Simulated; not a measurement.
## Two runs on CsBr

System: CsBr (Pm-3m, 2 atoms in the cell).
Method of run 1: DFT, PBEsol, all-electron LAPW, Dirac equation with spin-orbit coupling; levels at fixed fractional wave vectors of a strained or displaced cell.

The structure derives from an entry of the Crystallography Open Database. Text and figures count atoms from 1; the logs count them from 0 in places.

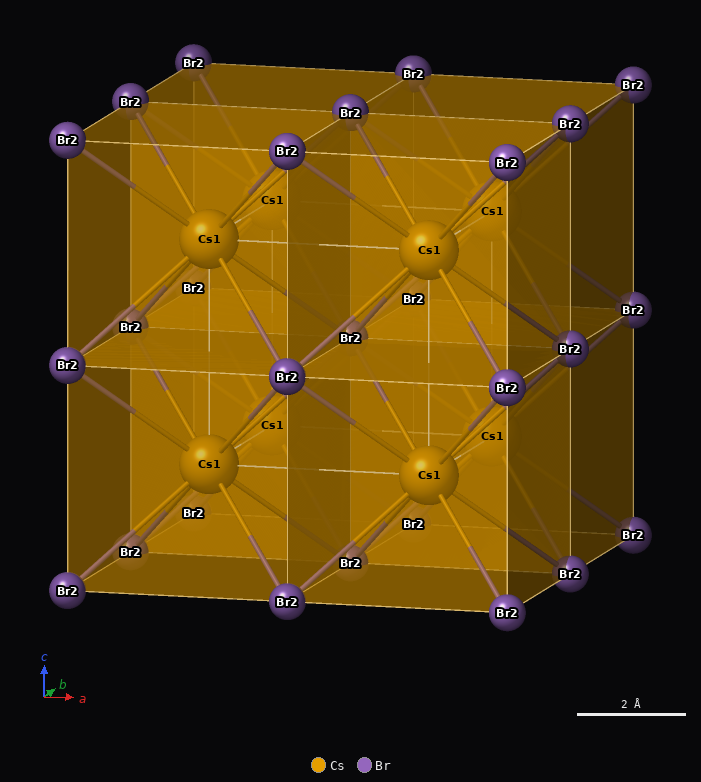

Fig. 1: The structure as given in the input (polyhedral view of the cell of the calculation, seen slightly off an axis; polyhedra are completed across the faces of the cell; atoms are numbered from 1 in the order of the input).

### Input file, run 1
```yaml
crystal:
  lattice:
    - [4.24018006548, 0.0, 0.0]
    - [0.0, 4.24018006548, 0.0]
    - [0.0, 0.0, 4.24018006548]
  atoms:
    - { symbol: Cs, position: [0.0, 0.0, 0.0] }
    - { symbol: Br, position: [0.5, 0.5, 0.5] }
kpoints:
  mp_grid: { grid: [6, 6, 6] }
scf:
  occupations: { method: fixed }
  convergence: { dr2_threshold: 1.0e-10 }
hamiltonian:
  xc: pbesol
  pseudopotentials: { kind: all_electron, lapw: { basis_error: 0.0005 } }
magnetization:
  noncollinear: true
  spin_orbit: true
output:
  forces: true
  stress: true
  eigenstates:
    kpoints:
      - [0.0, 0.0, 0.0]
      - [0.0, 0.5, 0.5]
      - [0.5, 0.0, 0.5]
      - [0.5, 0.5, 0.0]
      - [-0.5, -0.5, -0.5]
      - [0.0, -0.5, 0.0]
      - [0.0, 0.0, -0.5]
      - [-0.5, 0.0, 0.0]
  eigenvalues: true
```

Launched with:
```bash
dft run input.yaml --threads 1 --pin off --max-ram 3072MiB --backend cpu --events-out ev --progress --plain --runs-dir out
```

Hardware: 1 thread of Intel Xeon @ 2.90GHz (Ice Lake), 64 GiB of memory available, shared host.

### Output, shortened to warnings, some set-up lines, iterations and results (run 1)
```
Basis set: ecut = 114.19721256250897 eV, 203 PW (Γ), exchange–correlation at level 2
Symmetry: 48 space group operations + 48 with time reversal
k-points: 20 of 216
Initial density: superposition of atomic densities (chi_scale 0.1, normalization cell, long waves kept (reshape's long-wave potential 0.00 eV rms))
[...]
SCF iter   1: F=—  HF=-282778.988685 eV  |F-HF|=—  |Δ(HF+E_count)|=         —  Δρ=1.13e-2  dr2=2.97e-1  dr2_m=0.00e0 (ungated)  ethr=5.95e-4  |M|=0.00e0 ∫|m|=0.00e0 μB  …
SCF iter   2: F=—  HF=-282778.822341 eV  |F-HF|=—  |Δ(HF+E_count)|=   1.66e-1  Δρ=7.80e-3  dr2=1.48e-1  dr2_m=0.00e0 (ungated)  ethr=5.95e-4  |M|=0.00e0 ∫|m|=0.00e0 μB  …
SCF iter   3: F=—  HF=-282778.759543 eV  |F-HF|=—  |Δ(HF+E_count)|=   6.28e-2  Δρ=3.46e-3  dr2=3.19e-2  dr2_m=0.00e0 (ungated)  ethr=2.97e-4  |M|=0.00e0 ∫|m|=0.00e0 μB  …
SCF iter   4: F=—  HF=-282778.761375 eV  |F-HF|=—  |Δ(HF+E_count)|=         —  Δρ=9.03e-4  dr2=2.24e-3  dr2_m=0.00e0 (ungated)  ethr=4.49e-6  |M|=0.00e0 ∫|m|=0.00e0 μB  …
SCF iter   5: F=—  HF=-282778.761883 eV  |F-HF|=—  |Δ(HF+E_count)|=   5.08e-4  Δρ=2.07e-4  dr2=6.38e-5  dr2_m=0.00e0 (ungated)  ethr=4.48e-6  |M|=0.00e0 ∫|m|=0.00e0 μB  …
SCF iter   6: F=—  HF=-282778.761974 eV  |F-HF|=—  |Δ(HF+E_count)|=   9.10e-5  Δρ=5.75e-5  dr2=2.34e-6  dr2_m=0.00e0 (ungated)  ethr=1.28e-7  |M|=0.00e0 ∫|m|=0.00e0 μB  …
SCF iter   7: F=—  HF=-282778.761974 eV  |F-HF|=—  |Δ(HF+E_count)|=   7.71e-8  Δρ=2.97e-5  dr2=7.07e-7  dr2_m=0.00e0 (ungated)  ethr=4.68e-9  |M|=0.00e0 ∫|m|=0.00e0 μB  …
SCF iter   8: F=—  HF=-282778.761976 eV  |F-HF|=—  |Δ(HF+E_count)|=   1.39e-6  Δρ=7.54e-6  dr2=7.19e-8  dr2_m=0.00e0 (ungated)  ethr=1.41e-9  |M|=0.00e0 ∫|m|=0.00e0 μB  …
SCF iter   9: F=—  HF=-282778.761976 eV  |F-HF|=—  |Δ(HF+E_count)|=   9.92e-8  Δρ=1.20e-6  dr2=2.12e-9  dr2_m=0.00e0 (ungated)  ethr=1.44e-10  |M|=0.00e0 ∫|m|=0.00e0 μB  …
SCF iter  10: F=-282778.761976 eV  HF=-282778.761976 eV  |F-HF|=1.75e-10  |Δ(HF+E_count)|=  4.07e-10  Δρ=2.21e-7  dr2=6.71e-11  dr2_m=0.00e0 (ungated)  ethr=1.01e-11 …
SCF 1 converged in 10 iterations: F = -282778.761976 eV  dr2 = 6.71e-11
NSCF: frozen V_eff on 8 k-points
SCF converged after 10 iterations
Magnetization: |M| = 0.0000 μB,  M = (+0.0000, +0.0000, +0.0000) μB
Absolute magnetization: 0.0000 μB (∫|m|)
  site 0: m = (+0.0000, +0.0000, +0.0000) μB, |m| = 0.0000 μB  (R = 1.86 Å)
  site 1: m = (+0.0000, +0.0000, +0.0000) μB, |m| = 0.0000 μB  (R = 1.81 Å)
Free energy (F): -282778.761976 eV
Harris-Foulkes:  -282778.761976 eV  (|F-HF|=1.75e-10)
Internal energy: -282778.761976 eV  (E = F + TS)
E sigma→0 (E₀):  -282778.761976 eV
Fermi energy:    5.923623 eV
--- Per-component energies (eV) ---
  E_band       = -3408.217801
  E_kinetic    = 298292.511010
  E_xc         = -7624.618070
  E_electrostatic = -573446.654917  (all electrons and nuclei)
  E_smearing   = -0.000000  (= −TS)
  E_closure    = 0.000000  (closes the sum)
  E_atoms      = -282772.429058  (free atoms, spherical and without spin; not in F)
  Σ components = -282778.761976   (vs F -282778.761976, Δ=0.00e0)
  Basis errors (estimates in eV, not in F): energy 2.1e-4 per atom: plane waves 1.9e-4 (1.4e-4 summed), levels above the bands 0.0e0, relativity 2.5e-8, radial functions 1.9e-5, core shells 2.2e-7; eigenvalues (radial functions only) 2.1e-5; not estimated: angular momenta, meshes, grids; target …
--- Forces (eV/Å), atoms counted from 1 ---
  atom   1  Cs    -0.00000000    -0.00000000    -0.00000000
  atom   2  Br     0.00000000     0.00000000     0.00000000
  max |Σ_I F_I| component: 4.80e-30 eV/Å
--- Stress (GPa, compression-positive) ---
        0.019510      -0.000000       0.000000
       -0.000000       0.019510       0.000000
        0.000000       0.000000       0.019510
  P = ⅓ Tr σ = 0.0195 GPa (0.195 kbar)
```

For run 2 the input was changed thus:
```diff
-    - [4.24018006548, 0.0, 0.0]
-    - [0.0, 4.24018006548, 0.0]
-    - [0.0, 0.0, 4.24018006548]
+    - [4.10594878958, 0.0, 0.0]
+    - [0.0, 4.10594878958, 0.0]
+    - [0.0, 0.0, 4.10594878958]
```

Predict how the results change.

With the same functional and potentials, run 2 lies 20.1 meV per atom higher. The gap on the mesh goes from 4.27 to 4.38 eV. The pressure goes from 0.02 to 2.00 GPa. The volume per atom goes from 38.12 to 34.61 Å³. The number of SCF iterations is the same.

### Output, shortened to warnings, some set-up lines, iterations and results (run 2)
```
Basis set: ecut = 122.17714107578875 eV, 203 PW (Γ), exchange–correlation at level 2
Symmetry: 48 space group operations + 48 with time reversal
k-points: 20 of 216
Initial density: superposition of atomic densities (chi_scale 0.1, normalization cell, long waves kept (reshape's long-wave potential 0.00 eV rms))
[...]
SCF iter   1: F=—  HF=-282778.931993 eV  |F-HF|=—  |Δ(HF+E_count)|=         —  Δρ=1.19e-2  dr2=2.84e-1  dr2_m=0.00e0 (ungated)  ethr=5.68e-4  |M|=0.00e0 ∫|m|=0.00e0 μB  …
SCF iter   2: F=—  HF=-282778.781271 eV  |F-HF|=—  |Δ(HF+E_count)|=   1.51e-1  Δρ=8.22e-3  dr2=1.41e-1  dr2_m=0.00e0 (ungated)  ethr=5.68e-4  |M|=0.00e0 ∫|m|=0.00e0 μB  …
SCF iter   3: F=—  HF=-282778.720690 eV  |F-HF|=—  |Δ(HF+E_count)|=   6.06e-2  Δρ=3.57e-3  dr2=2.89e-2  dr2_m=0.00e0 (ungated)  ethr=2.82e-4  |M|=0.00e0 ∫|m|=0.00e0 μB  …
SCF iter   4: F=—  HF=-282778.721608 eV  |F-HF|=—  |Δ(HF+E_count)|=         —  Δρ=8.98e-4  dr2=1.86e-3  dr2_m=0.00e0 (ungated)  ethr=3.72e-6  |M|=0.00e0 ∫|m|=0.00e0 μB  …
SCF iter   5: F=—  HF=-282778.721808 eV  |F-HF|=—  |Δ(HF+E_count)|=   2.00e-4  Δρ=2.09e-4  dr2=4.77e-5  dr2_m=0.00e0 (ungated)  ethr=3.72e-6  |M|=0.00e0 ∫|m|=0.00e0 μB  …
SCF iter   6: F=—  HF=-282778.721869 eV  |F-HF|=—  |Δ(HF+E_count)|=   6.16e-5  Δρ=6.23e-5  dr2=2.38e-6  dr2_m=0.00e0 (ungated)  ethr=9.54e-8  |M|=0.00e0 ∫|m|=0.00e0 μB  …
SCF iter   7: F=—  HF=-282778.721869 eV  |F-HF|=—  |Δ(HF+E_count)|=   5.14e-7  Δρ=3.15e-5  dr2=6.94e-7  dr2_m=0.00e0 (ungated)  ethr=4.77e-9  |M|=0.00e0 ∫|m|=0.00e0 μB  …
SCF iter   8: F=—  HF=-282778.721870 eV  |F-HF|=—  |Δ(HF+E_count)|=   1.13e-6  Δρ=7.44e-6  dr2=6.37e-8  dr2_m=0.00e0 (ungated)  ethr=1.39e-9  |M|=0.00e0 ∫|m|=0.00e0 μB  …
SCF iter   9: F=—  HF=-282778.721870 eV  |F-HF|=—  |Δ(HF+E_count)|=   6.29e-8  Δρ=1.21e-6  dr2=1.86e-9  dr2_m=0.00e0 (ungated)  ethr=1.27e-10  |M|=0.00e0 ∫|m|=0.00e0 μB  …
SCF iter  10: F=-282778.721870 eV  HF=-282778.721870 eV  |F-HF|=2.91e-10  |Δ(HF+E_count)|=  4.66e-10  Δρ=2.22e-7  dr2=5.70e-11  dr2_m=0.00e0 (ungated)  ethr=9.86e-12 …
SCF 1 converged in 10 iterations: F = -282778.721870 eV  dr2 = 5.70e-11
NSCF: frozen V_eff on 8 k-points
SCF converged after 10 iterations
Magnetization: |M| = 0.0000 μB,  M = (+0.0000, +0.0000, +0.0000) μB
Absolute magnetization: 0.0000 μB (∫|m|)
  site 0: m = (+0.0000, +0.0000, +0.0000) μB, |m| = 0.0000 μB  (R = 1.81 Å)
  site 1: m = (+0.0000, +0.0000, +0.0000) μB, |m| = 0.0000 μB  (R = 1.75 Å)
Free energy (F): -282778.721870 eV
Harris-Foulkes:  -282778.721870 eV  (|F-HF|=2.91e-10)
Internal energy: -282778.721870 eV  (E = F + TS)
E sigma→0 (E₀):  -282778.721870 eV
Fermi energy:    7.114470 eV
--- Per-component energies (eV) ---
  E_band       = -3348.923780
  E_kinetic    = 298294.927644
  E_xc         = -7625.370619
  E_electrostatic = -573448.278895  (all electrons and nuclei)
  E_smearing   = -0.000000  (= −TS)
  E_closure    = 0.000000  (closes the sum)
  E_atoms      = -282772.429058  (free atoms, spherical and without spin; not in F)
  Σ components = -282778.721870   (vs F -282778.721870, Δ=0.00e0)
  Basis errors (estimates in eV, not in F): energy 2.2e-4 per atom: plane waves 2.0e-4 (1.4e-4 summed), levels above the bands 0.0e0, relativity 3.2e-8, radial functions 1.8e-5, core shells 6.0e-7; eigenvalues (radial functions only) 1.7e-5; not estimated: angular momenta, meshes, grids; target …
--- Forces (eV/Å), atoms counted from 1 ---
  atom   1  Cs    -0.00000000     0.00000000     0.00000000
  atom   2  Br     0.00000000    -0.00000000    -0.00000000
  max |Σ_I F_I| component: 5.26e-30 eV/Å
--- Stress (GPa, compression-positive) ---
        2.002963      -0.000000       0.000000
       -0.000000       2.002963       0.000000
        0.000000       0.000000       2.002963
  P = ⅓ Tr σ = 2.0030 GPa (20.030 kbar)
```

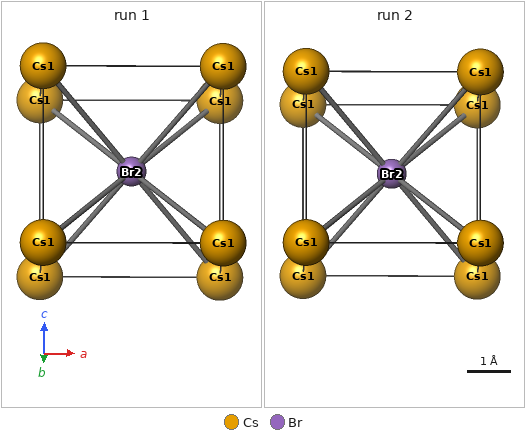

Fig. 2: The two input geometries at one scale (ball-and-stick view of the cell of the calculation, seen at an oblique angle). The atoms keep their places relative to the cell (all moves are under 0.005 Å). Cell: a = b = c 4.240 → 4.106 Å (−3.2 %). Volume −9.2 %. Among the contacts that change: Cs1–Br2 3.672 → 3.556 Å.

### The two runs side by side

```tsv
quantity	run 1	run 2
outcome	converged	converged
free energy per atom (eV)	−141389.3810	−141389.3609
gap on the mesh (eV)	4.27	4.38
net moment of the cell (μB)	0.00	0.00
absolute moment of the cell (μB)	0.00	0.00
pressure (GPa)	0.02	2.00
volume per atom (Å³)	38.12	34.61
largest force (eV/Å)	0.000	0.000
SCF iterations	10	10
irreducible k-points	20	20
plane waves at Γ	203	203
wall time (shared host)	50 s	47 s
```
